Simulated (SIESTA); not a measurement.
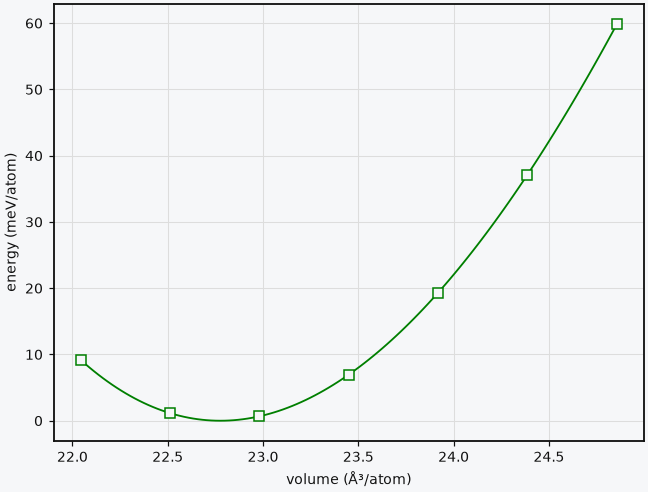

Plotted: energy against volume for TaSe₂, space group R3m (No. 160).

The given structure:
```
CELL_PARAMETERS angstrom
1.73590 1.00222 6.73927
-1.73590 1.00222 6.73927
0.00000 -2.00445 6.73927
ATOMIC_POSITIONS crystal
Ta 0.99994 0.99994 0.99994
Se 0.58417 0.58417 0.58417
Se 0.74889 0.74889 0.74889
```

Method: DFT in numerical atomic orbitals with pseudopotentials, no spin polarisation; energies at scaled volumes of the given cell, shape and fractions fixed, counted from the fit's minimum, third-order Birch-Murnaghan fit (SIESTA 5.4.2). Level: LDA.

- k mesh: 9×9×9
- occupations: Fermi–Dirac
- smearing width: 0.05 eV
- potentials: PseudoDojo 0.4 standard, converted to PSML, two zetas on semicore shells
- program settings: basis DZP, mesh cutoff 800 Ry

This calculation gives: equilibrium volume 22.78 Å³/atom and bulk modulus 118 GPa.

Now the level changes from LDA to PBEsol. What happens?

The equilibrium volume rises from 22.78 to 23.32 Å³/atom (+2.4 %) and the bulk modulus falls from 118 to 112 GPa (−5.1 %).

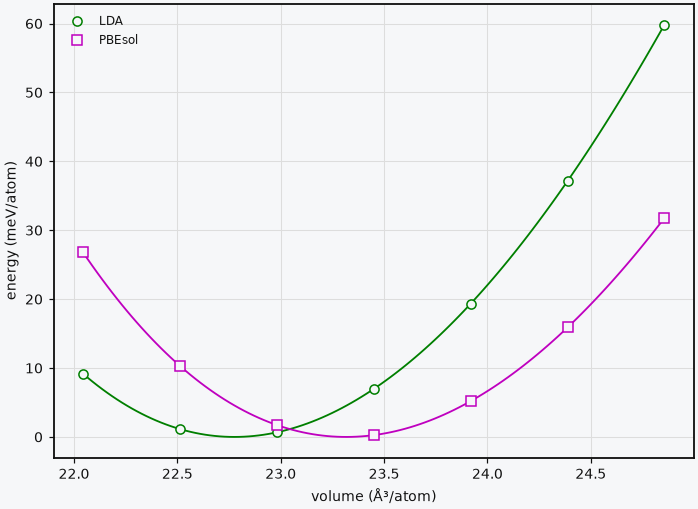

The two results together.

For both, limits of the calculation: mulliken charges of long orbitals; short basis over semicore shells; the atomic fractions, and in a volume scan the shape, are frozen while scaling, which makes layered, chain and framework solids too stiff.

V0 and the bulk modulus come from third-order Birch–Murnaghan fits.

Wall-clock times with 3 atoms in the input: PBEsol single point (7 runs), 3.6 to 3.9 min each; LDA single point (7 runs), 3.9 to 4.6 min each; PBEsol equation of state, 26 min; LDA equation of state, 30 min. They ran on one thread of Intel Xeon 6975P-C (Granite Rapids) or Intel Xeon Platinum 8488C (Sapphire Rapids). Each time covers all that its run computed. The hosts were shared with other jobs, which can slow a run.
